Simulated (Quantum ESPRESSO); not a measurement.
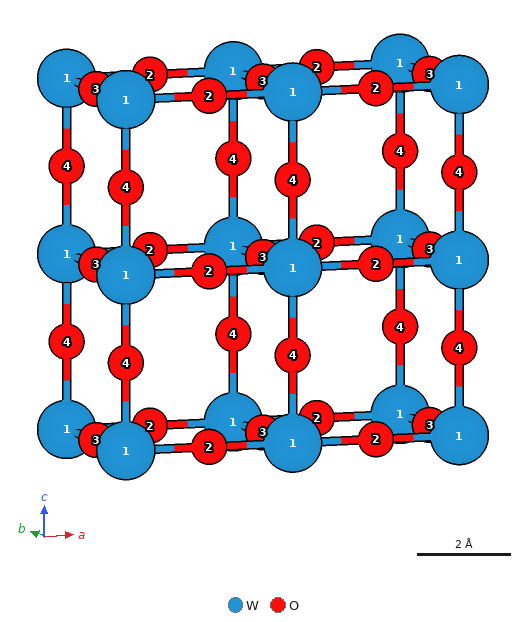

*The structure as given in the input (ball-and-stick view of the cell of the calculation, repeated 2 × 1 × 2, seen slightly off an axis; atoms are numbered from 1 in the order of the input).*

Near neighbours in the crystal (not all of them lie inside the picture): W has 6 O at 1.90 Å; O has 2 W at 1.90 Å.

Single-point calculation of WO₃

WO₃ (Pm-3m, 4 atoms in the cell), computed with Kohn-Sham DFT of a periodic cell, PBE, GBRV 1.5 PBE, no spin polarisation (Quantum ESPRESSO 7.5).

The structure derives from a Materials Project entry.

**The input**
```
&CONTROL
  calculation = 'scf'
  prefix = 'pwscf'
  outdir = './tmp'
  pseudo_dir = './pseudo'
  tprnfor = .true.
  tstress = .true.
  disk_io = 'nowf'
/
&SYSTEM
  ibrav = 0
  nat = 4
  ntyp = 2
  ecutwfc = 45
  ecutrho = 360
  nbnd = 24
  occupations = 'smearing'
  smearing = 'fd'
  degauss = 0.00734986
/
&ELECTRONS
  conv_thr = 8d-10
  electron_maxstep = 120
  mixing_beta = 0.5
/
ATOMIC_SPECIES
W    183.8400 w_pbe_v1.2.uspp.F.UPF
O     15.9990 o_pbe_v1.2.uspp.F.UPF
CELL_PARAMETERS angstrom
   3.8062047500    0.0000000000    0.0000000000
   0.0000000000    3.8062047500    0.0000000000
   0.0000000000    0.0000000000    3.8062047500
ATOMIC_POSITIONS crystal
W      0.0000000000    0.0000000000    0.0000000000
O      0.5000000000    0.0000000000    0.0000000000
O      0.0000000000    0.5000000000    0.0000000000
O      0.0000000000    0.0000000000    0.5000000000
K_POINTS automatic
1 1 1 0 0 0
```

Run on 1 thread of Arm Neoverse V1, 24 GiB of memory available, shared host.

Run as:
```bash
OMP_NUM_THREADS=1 pw.x -in pw.in > pw.out
```

**What the program printed**
```
This program is part of the open-source Quantum ESPRESSO suite
     for quantum simulation of materials; please cite
         "P. Giannozzi et al., J. Phys.:Condens. Matter 21 395502 (2009);
         "P. Giannozzi et al., J. Phys.:Condens. Matter 29 465901 (2017);
         "P. Giannozzi et al., J. Chem. Phys. 152 154105 (2020);
          URL
     in publications or presentations arising from this work. More details at

     Message from routine setup:
     using ibrav=0 with symmetry is DISCOURAGED, use correct ibrav instead

     G-vector sticks info
     --------------------
     sticks:   dense  smooth     PW     G-vecs:    dense   smooth      PW
     Sum        1481     749    185                42931    15203    1863

     Using Slab Decomposition

     bravais-lattice index     =            0
     lattice parameter (alat)  =       7.1927  a.u.
     unit-cell volume          =     372.1115 (a.u.)^3
     number of atoms/cell      =            4
     number of atomic types    =            2
     number of electrons       =        32.00
     number of Kohn-Sham states=           24
     kinetic-energy cutoff     =      45.0000  Ry
     charge density cutoff     =     360.0000  Ry
     scf convergence threshold =      8.0E-10
     mixing beta               =       0.5000
     number of iterations used =            8  plain     mixing
     Exchange-correlation= SLA  PW   PBE  PBE
                           (   1   4   3   4   0   0   0)

     celldm(1)=   7.192685  celldm(2)=   0.000000  celldm(3)=   0.000000
     celldm(4)=   0.000000  celldm(5)=   0.000000  celldm(6)=   0.000000

     crystal axes: (cart. coord. in units of alat)
               a(1) = (   1.000000   0.000000   0.000000 )
               a(2) = (   0.000000   1.000000   0.000000 )
               a(3) = (   0.000000   0.000000   1.000000 )

     reciprocal axes: (cart. coord. in units 2 pi/alat)
               b(1) = (  1.000000  0.000000  0.000000 )
               b(2) = (  0.000000  1.000000  0.000000 )
               b(3) = (  0.000000  0.000000  1.000000 )

     PseudoPot. # 1 for W  read from file:
     w_pbe_v1.2.uspp.F.UPF
     Pseudo is Ultrasoft + core correction, Zval = 14.0
     Generated by new atomic code, or converted to UPF format
     Using radial grid of  923 points,  8 beta functions with:
                l(1) =   0
                l(2) =   0
                l(3) =   0
                l(4) =   1
                l(5) =   1
                l(6) =   2
                l(7) =   2
                l(8) =   3
     Q(r) pseudized with  6 coefficients,  rinner =    1.350   1.350   1.350
                                                       1.350   1.350   1.350
                                                       1.350

     PseudoPot. # 2 for O  read from file:
     o_pbe_v1.2.uspp.F.UPF
     Pseudo is Ultrasoft + core correction, Zval =  6.0
     Generated by new atomic code, or converted to UPF format
     Using radial grid of  737 points,  5 beta functions with:
                l(1) =   0
                l(2) =   0
                l(3) =   1
                l(4) =   1
                l(5) =   2
     Q(r) pseudized with  8 coefficients,  rinner =    0.900   0.900   0.900
                                                       0.900   0.900

     atomic species   valence    mass     pseudopotential
     W                14.00   183.84000     W ( 1.00)
     O                 6.00    15.99900     O ( 1.00)

     48 Sym. Ops., with inversion, found

   Cartesian axes

     site n.     atom                  positions (alat units)
         1        W      tau(   1) = (   0.0000000   0.0000000   0.0000000  )
         2        O      tau(   2) = (   0.5000000   0.0000000   0.0000000  )
         3        O      tau(   3) = (   0.0000000   0.5000000   0.0000000  )
         4        O      tau(   4) = (   0.0000000   0.0000000   0.5000000  )

     number of k points=     1  Fermi-Dirac smearing, width (Ry)=  0.0073
                       cart. coord. in units 2pi/alat
        k(    1) = (   0.0000000   0.0000000   0.0000000), wk =   2.0000000

     Dense  grid:    42931 G-vectors     FFT dimensions: (  45,  45,  45)

     Smooth grid:    15203 G-vectors     FFT dimensions: (  32,  32,  32)

     Check: negative core charge=   -0.000001

     Initial potential from superposition of free atoms

     starting charge      31.8997, renormalised to      32.0000

     negative rho (up, down):  6.190E-02 0.000E+00
     Starting wfcs are   25 randomized atomic wfcs

     Self-consistent Calculation

     iteration #  1     ecut=    45.00 Ry     beta= 0.50
     Davidson diagonalization with overlap
     ethr =  1.00E-02,  avg # of iterations =  3.0

     negative rho (up, down):  6.113E-02 0.000E+00

     total energy              =    -253.09386095 Ry
     estimated scf accuracy    <       3.93004683 Ry

     iteration #  2     ecut=    45.00 Ry     beta= 0.50
     Davidson diagonalization with overlap
     ethr =  1.00E-02,  avg # of iterations =  3.0

     negative rho (up, down):  6.505E-02 0.000E+00

     total energy              =    -253.44740897 Ry
     estimated scf accuracy    <       8.98724785 Ry

     iteration #  3     ecut=    45.00 Ry     beta= 0.50
     Davidson diagonalization with overlap
     ethr =  1.00E-02,  avg # of iterations =  2.0

     negative rho (up, down):  6.494E-02 0.000E+00

     total energy              =    -254.41761066 Ry
     estimated scf accuracy    <       1.17255898 Ry

     iteration #  4     ecut=    45.00 Ry     beta= 0.50
     Davidson diagonalization with overlap
     ethr =  3.66E-03,  avg # of iterations =  1.0

     negative rho (up, down):  6.516E-02 0.000E+00

     total energy              =    -254.23664983 Ry
     estimated scf accuracy    <       0.51513921 Ry

     iteration #  5     ecut=    45.00 Ry     beta= 0.50
     Davidson diagonalization with overlap
     ethr =  1.61E-03,  avg # of iterations =  5.0

     negative rho (up, down):  6.634E-02 0.000E+00

     total energy              =    -254.21888342 Ry
     estimated scf accuracy    <       5.17735546 Ry

     iteration #  6     ecut=    45.00 Ry     beta= 0.50
     Davidson diagonalization with overlap
     ethr =  1.61E-03,  avg # of iterations =  2.0

     negative rho (up, down):  6.643E-02 0.000E+00

     total energy              =    -254.38514923 Ry
     estimated scf accuracy    <       0.30169599 Ry

     iteration #  7     ecut=    45.00 Ry     beta= 0.50
     Davidson diagonalization with overlap
     ethr =  9.43E-04,  avg # of iterations =  1.0

     negative rho (up, down):  6.628E-02 0.000E+00

     total energy              =    -254.43586621 Ry
     estimated scf accuracy    <       0.29809600 Ry

     iteration #  8     ecut=    45.00 Ry     beta= 0.50
     Davidson diagonalization with overlap
     ethr =  9.32E-04,  avg # of iterations =  1.0

     negative rho (up, down):  6.669E-02 0.000E+00

     total energy              =    -254.39661560 Ry
     estimated scf accuracy    <       2.64865076 Ry

     iteration #  9     ecut=    45.00 Ry     beta= 0.50
     Davidson diagonalization with overlap
     ethr =  9.32E-04,  avg # of iterations =  1.0

     negative rho (up, down):  6.680E-02 0.000E+00

     total energy              =    -254.40645838 Ry
     estimated scf accuracy    <       0.43569725 Ry

     iteration # 10     ecut=    45.00 Ry     beta= 0.50
     Davidson diagonalization with overlap
     ethr =  9.32E-04,  avg # of iterations =  1.0

     negative rho (up, down):  6.687E-02 0.000E+00

     total energy              =    -254.40144327 Ry
     estimated scf accuracy    <       0.12580400 Ry

     iteration # 11     ecut=    45.00 Ry     beta= 0.50
     Davidson diagonalization with overlap
     ethr =  3.93E-04,  avg # of iterations =  1.0

     negative rho (up, down):  6.682E-02 0.000E+00

     total energy              =    -254.40457439 Ry
     estimated scf accuracy    <       0.00795989 Ry

     iteration # 12     ecut=    45.00 Ry     beta= 0.50
     Davidson diagonalization with overlap
     ethr =  2.49E-05,  avg # of iterations =  1.0

     negative rho (up, down):  6.698E-02 0.000E+00

     total energy              =    -254.40403661 Ry
     estimated scf accuracy    <       0.05590190 Ry

     iteration # 13     ecut=    45.00 Ry     beta= 0.50
     Davidson diagonalization with overlap
     ethr =  2.49E-05,  avg # of iterations =  1.0

     negative rho (up, down):  6.696E-02 0.000E+00

     total energy              =    -254.40565694 Ry
     estimated scf accuracy    <       0.00115663 Ry

     iteration # 14     ecut=    45.00 Ry     beta= 0.50
     Davidson diagonalization with overlap
     ethr =  3.61E-06,  avg # of iterations =  1.0

     negative rho (up, down):  6.695E-02 0.000E+00

     total energy              =    -254.40560072 Ry
     estimated scf accuracy    <       0.00136409 Ry

     iteration # 15     ecut=    45.00 Ry     beta= 0.50
     Davidson diagonalization with overlap
     ethr =  3.61E-06,  avg # of iterations =  1.0

     negative rho (up, down):  6.695E-02 0.000E+00

     total energy              =    -254.40562573 Ry
     estimated scf accuracy    <       0.00001175 Ry

     iteration # 16     ecut=    45.00 Ry     beta= 0.50
     Davidson diagonalization with overlap
     ethr =  3.67E-08,  avg # of iterations =  1.0

     negative rho (up, down):  6.695E-02 0.000E+00

     total energy              =    -254.40562672 Ry
     estimated scf accuracy    <       0.00000841 Ry

     iteration # 17     ecut=    45.00 Ry     beta= 0.50
     Davidson diagonalization with overlap
     ethr =  2.63E-08,  avg # of iterations =  1.0

     negative rho (up, down):  6.695E-02 0.000E+00

     total energy              =    -254.40562630 Ry
     estimated scf accuracy    <       0.00001097 Ry

     iteration # 18     ecut=    45.00 Ry     beta= 0.50
     Davidson diagonalization with overlap
     ethr =  2.63E-08,  avg # of iterations =  1.0

     negative rho (up, down):  6.695E-02 0.000E+00

     total energy              =    -254.40562645 Ry
     estimated scf accuracy    <       0.00000042 Ry

     iteration # 19     ecut=    45.00 Ry     beta= 0.50
     Davidson diagonalization with overlap
     ethr =  1.31E-09,  avg # of iterations =  1.0

     negative rho (up, down):  6.695E-02 0.000E+00

     total energy              =    -254.40562646 Ry
     estimated scf accuracy    <       0.00000002 Ry

     iteration # 20     ecut=    45.00 Ry     beta= 0.50
     Davidson diagonalization with overlap
     ethr =  4.69E-11,  avg # of iterations =  1.0

     negative rho (up, down):  6.695E-02 0.000E+00

     total energy              =    -254.40562646 Ry
     estimated scf accuracy    <       0.00000003 Ry

     iteration # 21     ecut=    45.00 Ry     beta= 0.50
     Davidson diagonalization with overlap
     ethr =  4.69E-11,  avg # of iterations =  1.0

     negative rho (up, down):  6.695E-02 0.000E+00

     total energy              =    -254.40562646 Ry
     estimated scf accuracy    <          1.3E-09 Ry

     iteration # 22     ecut=    45.00 Ry     beta= 0.50
     Davidson diagonalization with overlap
     ethr =  4.05E-12,  avg # of iterations =  1.0

     negative rho (up, down):  6.695E-02 0.000E+00

     End of self-consistent calculation

          k = 0.0000 0.0000 0.0000 (  1863 PWs)   bands (ev):

   -69.8820 -34.0253 -34.0253 -34.0253 -11.7295 -10.9223 -10.9223   3.4877
     3.4877   3.4877   5.6714   5.6714   5.6714   5.7732   5.7732   5.7732
     5.9846   5.9846   5.9846  11.0791  11.0791  13.1251  20.2622  20.7579

     the Fermi energy is     5.9025 ev

!    total energy              =    -254.40562646 Ry
     estimated scf accuracy    <          1.8E-12 Ry
     smearing contrib. (-TS)   =      -0.06348250 Ry
     internal energy E=F+TS    =    -254.34214395 Ry

     The total energy is F=E-TS. E is the sum of the following terms:
     one-electron contribution =    -120.99097267 Ry
     hartree contribution      =      74.04927709 Ry
     xc contribution           =     -63.26609092 Ry
     ewald contribution        =    -144.13435746 Ry

     convergence has been achieved in  22 iterations

     negative rho (up, down):  6.695E-02 0.000E+00

     Forces acting on atoms (cartesian axes, Ry/au):

     atom    1 type  1   force =     0.00000000    0.00000000    0.00000000
     atom    2 type  2   force =     0.00000000    0.00000000    0.00000000
     atom    3 type  2   force =     0.00000000    0.00000000    0.00000000
     atom    4 type  2   force =     0.00000000    0.00000000    0.00000000

     Total force =     0.000000     Total SCF correction =     0.000000

     Computing stress (Cartesian axis) and pressure

     negative rho (up, down):  6.695E-02 0.000E+00
          total   stress  (Ry/bohr**3)                   (kbar)     P=      683.93
   0.00464927   0.00000000   0.00000000          683.93        0.00        0.00
   0.00000000   0.00464927   0.00000000            0.00      683.93        0.00
   0.00000000   0.00000000   0.00464927            0.00        0.00      683.93

=------------------------------------------------------------------------------=
   JOB DONE.
=------------------------------------------------------------------------------=
```

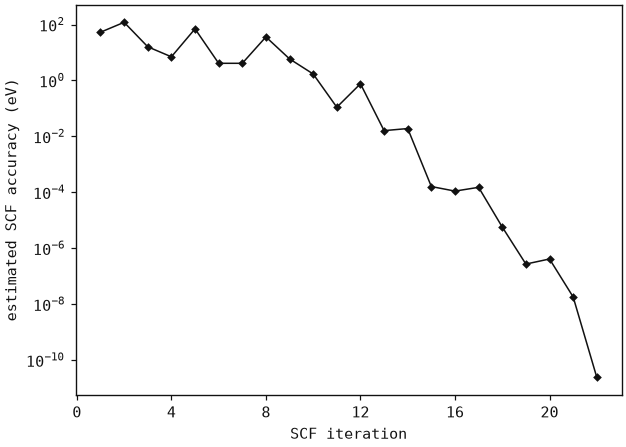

*Convergence of the self-consistent field: estimated SCF accuracy against the iteration.*

The field takes 22 iterations in all.

**Summary**

| quantity | value |
| --- | --- |
| outcome | converged |
| space group (tolerance 0.01 Å) | Pm-3m (221) |
| electrons treated | 32 |
| free energy | −3461.3649 eV |
| Fermi energy | 5.902 eV |
| gap on the k-point mesh | 0.21 eV |
| pressure | 68.39 GPa |
| largest force (length of the vector) | under 0.001 eV/Å |
| wall time | 23 s |
| peak memory | 0.32 GiB |

The settings depart from the standard set-up of this series, which can bear on the numbers. Notes on the run: negative rho. Points of doubt noted for this run: coarse mesh. Spin–orbit coupling is left out, which matters for W.
